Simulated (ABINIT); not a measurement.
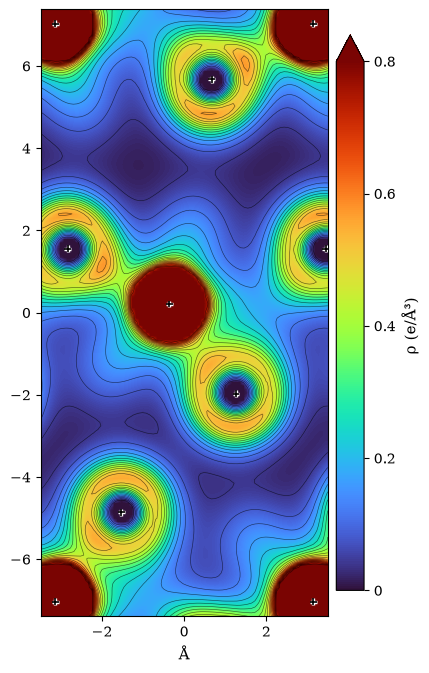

The valence charge density (pseudo) on a plane through atoms (crosses mark nuclei in the plane).

Level of theory: Kohn-Sham DFT of a periodic cell, PBE, JTH PAW PBE v2.0 (ABINIT 10.8.3).

Candidates:
A. GeSe, a = 10.79 Å, b = 3.82 Å, c = 4.38 Å, α = 90.00°, β = 90.00°, γ = 90.00°. Space group Pnma; computed pressure about 3 GPa in this cell.
B. Te₂W, a = 3.50 Å, b = 6.28 Å, c = 14.07 Å, α = 90.00°, β = 90.00°, γ = 90.00°. Space group Pmn2₁; not relaxed (largest force 0.4 eV/Å); computed pressure about 3 GPa in this cell.
C. As, a = 2.67 Å, b = 2.71 Å, c = 2.73 Å, α = 89.26°, β = 88.59°, γ = 89.49°. Space group P-1; a cell that goes back to a database of computed crystals (as listed there, or changed since), not necessarily the ambient phase; computed pressure about 2 GPa in this cell.

Q: Which candidate gave the map?

A: Candidate B: Te₂W on the (100) plane of the conventional cell, which holds W and Te. Te–W (2.72 Å): the density is about 0.44 e/Å³ at the midpoint. Te–W (2.81 Å): ρ at the midpoint is about 0.42 e/Å³.

Time and hardware: 3 timed runs behind this (PBE single point) took 39 s to 13 min of wall time each, on one thread of Arm Neoverse V1 or Arm Neoverse V2. Launch command: `abinit run.abi > log 2>&1`. The hosts were shared, so the times are rough.
